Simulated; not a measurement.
# Calculations on MgRh

**1. Relaxation**

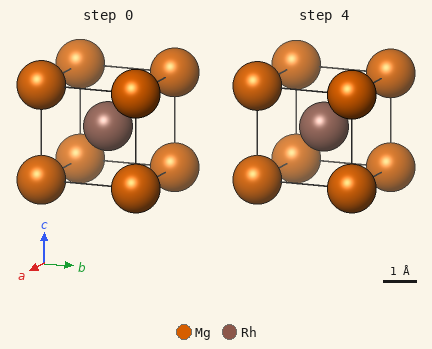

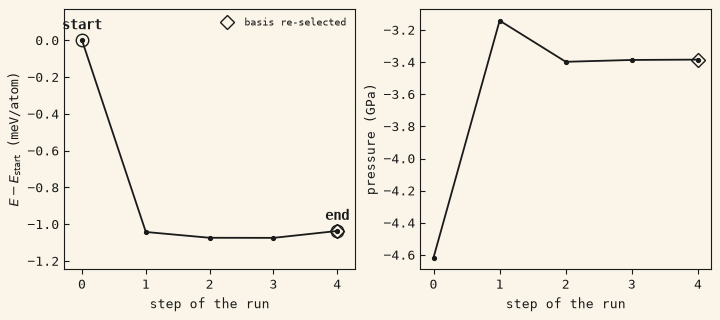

First and last geometry of a relaxation of crystalline MgRh (set up in P4/mmm), with the history of the run. A spheres-only model of the cell of the calculation, seen slightly off an axis.

Case: biaxial strain in the a-b plane of +3.0 %; c and atoms relaxed.

The calculation used DFT PBEsol, scalar-relativistic, plane waves, PAW. Set-up: plane-wave cutoff 420 eV; k-point mesh 16 × 16 × 16; occupations gaussian; smearing width 0.1 eV; no spin polarisation; cell relaxed at fixed a, b, gamma; force threshold 0.008 eV/Å; at most 40 steps.

Q: What do the curves and the structures tell?

A: It converged. The energy falls by 1.0 meV per atom in 3 accepted moves (4 points after the start). All forces vanish by symmetry, so only the cell relaxes. Pressure: −4.62 GPa at the start and −3.38 GPa at the end. At 1 point the geometry stayed and the basis and grid were re-selected for the new cell (energy shift of less than 0.05 meV per atom at most each time). The atoms keep their places relative to the cell (all moves are under 0.005 Å). The drawn cell changes as follows: a = b unchanged at 3.175 Å, c 3.027 → 2.995 Å (−1.1 %); the volume changes by −1.1 %. Among the contacts that change: Mg–Mg 3.027 → 2.995 Å, Rh–Rh 3.027 → 2.995 Å, Mg–Rh 2.708 → 2.699 Å. The space group stays P4/mmm (No. 123).

**2. Relaxation**

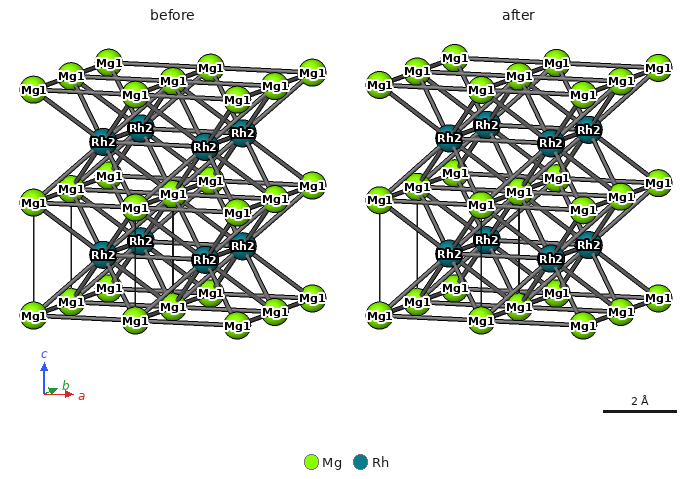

The structure of crystalline MgRh (set up in P4/mmm) before (left) and after (right) a relaxation, at one scale.

The picture is a ball-and-stick view of the cell of the calculation, repeated 2 × 2 × 2 with one cell outlined, seen slightly off an axis.

Case: biaxial strain in the a-b plane of -3.0 %; c and atoms relaxed.

Computed with an electronic-structure code, DFT PBEsol, scalar-relativistic, plane waves, PAW.

The input:
```yaml
crystal:
  lattice:
    - [2.9901738248, 0.0, 0.0]
    - [0.0, 2.9901738248, 0.0]
    - [0.0, 0.0, 3.1381411893]
  atoms:
    - { symbol: Mg, position: [0.0, 0.0, 0.0] }
    - { symbol: Rh, position: [0.5, 0.5, 0.5] }
basis:
  ecutwfc: 420
kpoints:
  mp_grid: { grid: [16, 16, 16] }
hamiltonian:
  xc: pbesol
scf:
  occupations: { method: gaussian, width: 0.1 }
output:
  forces: true
  stress: true
  eigenvalues: true
relax:
  adjacent_minimum: "off"
  f_tol: 0.008
  max_steps: 40
  cell: { stress_tol: 0.015, fix: [a, b, gamma] }
```

Launched with:
```bash
dft run input.yaml --threads 1 --pin off --max-ram 2560MiB --backend cpu --events-out ev --progress --plain --runs-dir out
```

Question: Summarise the run.

Answer: The atoms keep their places relative to the cell (all moves are under 0.005 Å). The drawn cell changes as follows: a = b unchanged at 2.990 Å, c 3.138 → 3.203 Å (+2.1 %); the volume changes by +2.1 %. Among the contacts that change: Mg1–Rh2 2.633 → 2.653 Å. The space group stays P4/mmm (No. 123). Over 3 accepted moves (4 points after the start) the energy falls by 3.2 meV per atom. All forces vanish by symmetry, so only the cell relaxes. The pressure goes from 6.22 to 3.30 GPa. The SCF was repeated once at an unchanged geometry on a basis and grid sized afresh for the cell, which shifted the energy by 0.1 meV per atom at most.

**3. A change**

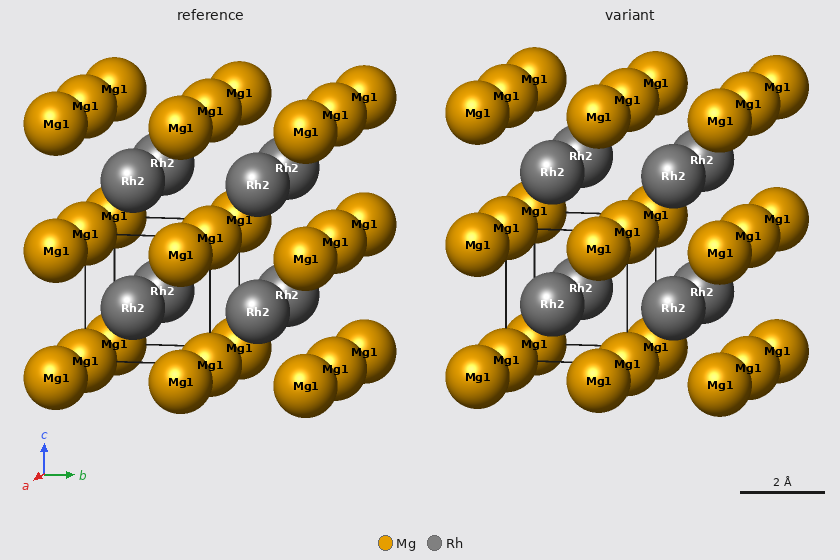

Left: crystalline MgRh (set up in Pm-3m). Right: the same structure after one change, at the same scale. Style: spheres-only. Shown: the cell of the calculation, repeated 2 × 2 × 2 with one cell outlined, slightly off an axis.

Level of theory: DFT PBEsol, scalar-relativistic, plane waves, PAW. Settings: plane-wave cutoff 420 eV; k-point mesh 16 × 16 × 16; occupations gaussian; smearing width 0.1 eV; no spin polarisation.

### Which change leads from the left to the right?

Biaxial strain in the a–b plane, −3.0 %, is applied. The c axis and the atoms are relaxed.

### How do the computed properties respond?

The energy rises by 13.8 meV per atom. Pressure: 0.0 GPa before, 3.3 GPa after. The principal stresses (compression positive) are 0.0 GPa along c and 4.9 GPa across it. The volume changes by −2.2 %, with a = b 3.083 → 2.990 Å (−3.0 %), c 3.083 → 3.203 Å (+3.9 %). The atoms keep their places relative to the cell (all moves are under 0.005 Å). Among the bonded contacts that change: Mg–Mg 3.083 → 2.990 to 3.203 Å, Rh–Rh 3.083 → 2.990 to 3.203 Å, Mg–Rh 2.670 → 2.653 Å. The space group (tolerance 0.01 Å) goes from Pm-3m (No. 221) to P4/mmm (No. 123).

**4. Series**

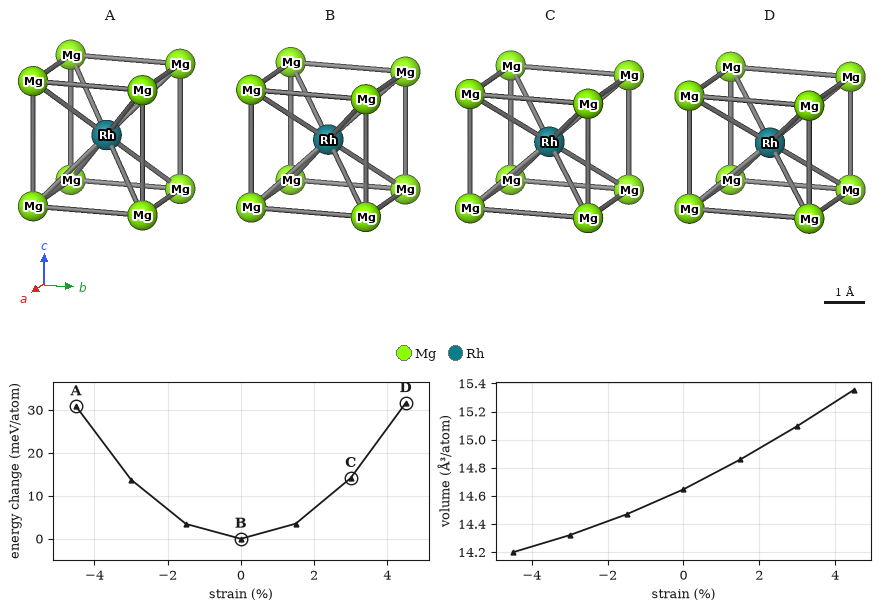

Members of a series of calculations on solid MgRh (set up in Pm-3m), marked on the first curve. A ball-and-stick model of the cell of the calculation, seen slightly off an axis.

Level of theory: DFT PBEsol, scalar-relativistic, plane waves, PAW. (plane-wave cutoff 420 eV; k-point mesh 16 × 16 × 16; occupations gaussian; smearing width 0.1 eV; no spin polarisation)

### Describe the series.

Biaxial strain in the a–b plane, c and atoms relaxed. A (strain −4.5 %): energy change 30.8 meV/atom, volume 14.20 Å³ per atom. B (strain 0.0 %): energy change 0.0 meV/atom, volume 14.65 Å³ per atom. C (strain 3.0 %): energy change 14.1 meV/atom, volume 15.10 Å³ per atom. D (strain 4.5 %): energy change 31.6 meV/atom, volume 15.36 Å³ per atom. The rest compares A with D. The drawn cell changes as follows: a = b 2.944 → 3.221 Å (+9.4 %), c 3.277 → 2.960 Å (−9.7 %); the volume changes by +8.1 %. Among the bonded contacts that change: Mg–Mg 3.277 → 2.960 Å, Rh–Rh 3.277 → 2.960 Å, Mg–Mg 2.944 → 3.221 Å.

Wall-clock times with 2 atoms in the input, where recorded: PBEsol single point, 4.6 s; PBEsol cell relaxation (6 runs), 48 to 73 s each. They ran on one thread of Arm Neoverse V1. Each time covers all that its run computed. The hosts were shared, so the times are rough. The program was a development build.
